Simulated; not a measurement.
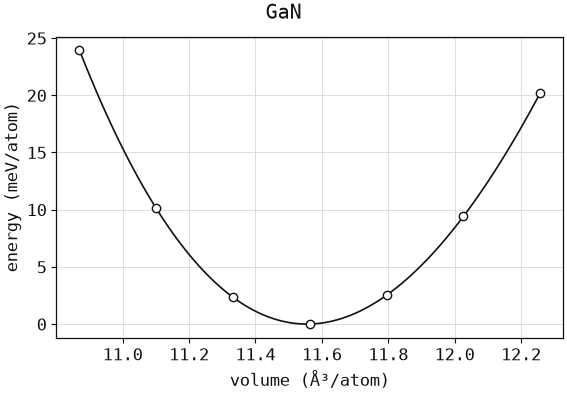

The figure shows the energy against volume for GaN, space group P6_3mc (No. 186).

Cell as given: a = 3.212 Å, b = 3.212 Å, c = 10.357 Å, α = 90.00°, β = 90.00°, γ = 120.00°; 8 atoms.

Calculation: plane-wave DFT, no spin polarisation; energies at scaled volumes of the given cell, shape and fractions fixed, counted from the fit's minimum, third-order Birch-Murnaghan fit. Level: PBE.

- k mesh: 10×10×3
- occupations: Fermi–Dirac
- smearing width: 0.05 eV
- potentials: built-in PAW
- wave cutoff: 420 eV
- density cutoff: 1680 eV

This calculation gives: equilibrium volume 11.55 Å³/atom and bulk modulus 169 GPa.

Now the level changes from PBE to PBEsol. What happens?

The equilibrium volume falls from 11.55 to 11.16 Å³/atom (−3.4 %) and the bulk modulus rises from 169 to 186 GPa (+10 %).

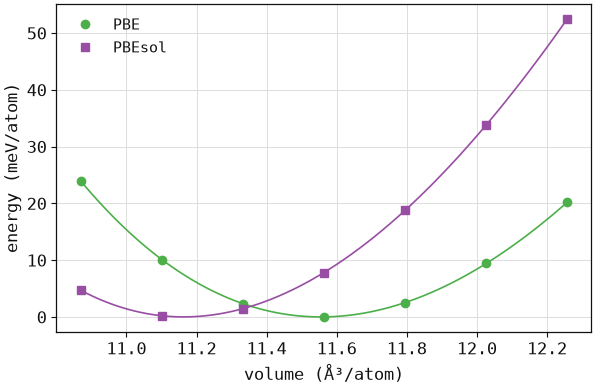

The two results together.

For both, limits of the calculation: the atomic fractions, and in a volume scan the shape, are frozen while scaling, which makes layered, chain and framework solids too stiff.

V0 and the bulk modulus come from third-order Birch–Murnaghan fits.

Wall time of the runs with 8 atoms in the input: PBEsol single point (7 runs), 1.4 to 2.2 s each; PBE single point (7 runs), 3.1 to 4.7 s each; PBEsol equation of state, 12 s; PBE equation of state, 24 s. They ran on 4 threads of Arm Neoverse V1 or Intel Xeon 6975P-C (Granite Rapids). This isn't a like-for-like benchmark. The hosts were shared with other jobs. The program was a development build.
